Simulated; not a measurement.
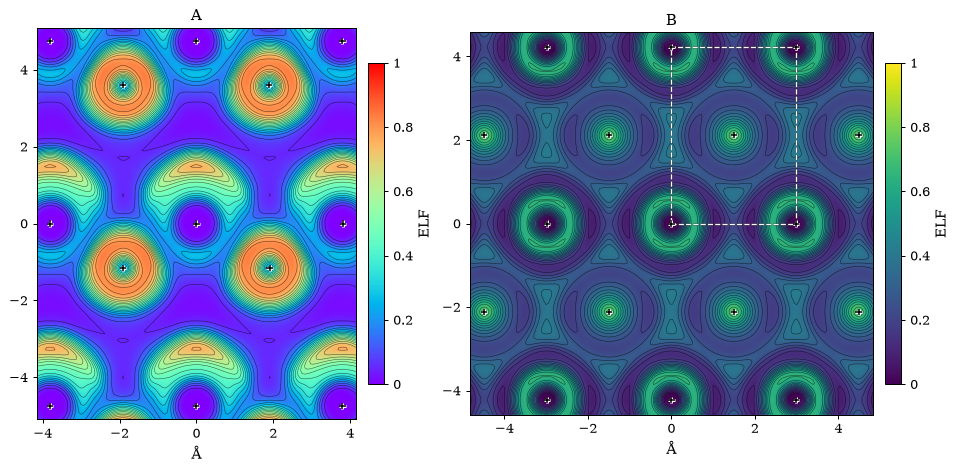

The electron localisation function of 2 systems, each on a plane through atoms (crosses mark nuclei in the plane).

Theory: DFT PBEsol, scalar-relativistic, plane waves, PAW.

System 1: SnO, the (100) plane of the calculation cell. Space group Cmce.

```yaml
crystal:
  lattice:
    - [2.69046, -2.69048, 0.00000]
    - [2.69046, 2.69048, 0.00000]
    - [0.00000, 0.00000, 9.49482]
  atoms:
    - { symbol: Sn, position: [0.99919, 0.00081, 0.99986] }
    - { symbol: Sn, position: [0.00081, 0.99919, 0.49986] }
    - { symbol: Sn, position: [0.50081, 0.49919, 0.25714] }
    - { symbol: Sn, position: [0.49919, 0.50081, 0.75714] }
    - { symbol: O, position: [0.00078, 0.49922, 0.37850] }
    - { symbol: O, position: [0.99922, 0.50078, 0.87850] }
    - { symbol: O, position: [0.50078, 0.99922, 0.37850] }
    - { symbol: O, position: [0.49922, 0.00078, 0.87850] }
```

System 2: TiNi, the (110) plane of the conventional cell. Space group Pm-3m; a cell that goes back to a database of computed crystals (as listed there, or changed since), not necessarily the ambient phase; computed pressure about −3 GPa in this cell; computed without spin polarisation.

```cif
data_structure
_symmetry_space_group_name_H-M 'P 1'
_symmetry_Int_Tables_number 1
_cell_length_a 2.9881
_cell_length_b 2.9881
_cell_length_c 2.9881
_cell_angle_alpha 90.000
_cell_angle_beta 90.000
_cell_angle_gamma 90.000
_cell_volume 26.68
loop_
_atom_site_label
_atom_site_type_symbol
_atom_site_fract_x
_atom_site_fract_y
_atom_site_fract_z
_atom_site_occupancy
Ti1 Ti 0.50000 0.50000 0.50000 1
Ni1 Ni 0.00000 0.00000 0.00000 1
```

> Which map belongs to which system?

Panel A is system 1, SnO: the plane holds Sn and O. Sn–O (2.22 Å): the ELF peaks at about 0.85 in the valence shell of O, 0.6 Å from its nucleus, and is about 0.20 at the midpoint (no shared electron pair shows on this line). Panel B is system 2, TiNi: the plane holds Ti and Ni. Ti–Ni (2.59 Å): the ELF is about 0.25 at the midpoint (no shared electron pair shows on this line).

Wall times: PBEsol single point (2 atoms), 9.6 s on one thread; PBEsol cell relaxation (8 atoms), 4.5 min on 2 threads. They ran on Intel Xeon at 2.5 GHz (Skylake/Cascade Lake). Launch command of the longer: `dft run input.yaml --threads 2 --pin off --max-ram 5120MiB --backend cpu --events-out ev --progress --plain --runs-dir out`. The times give a sense of scale, and aren't a controlled comparison. The hosts were shared with other jobs. The program was a development build.
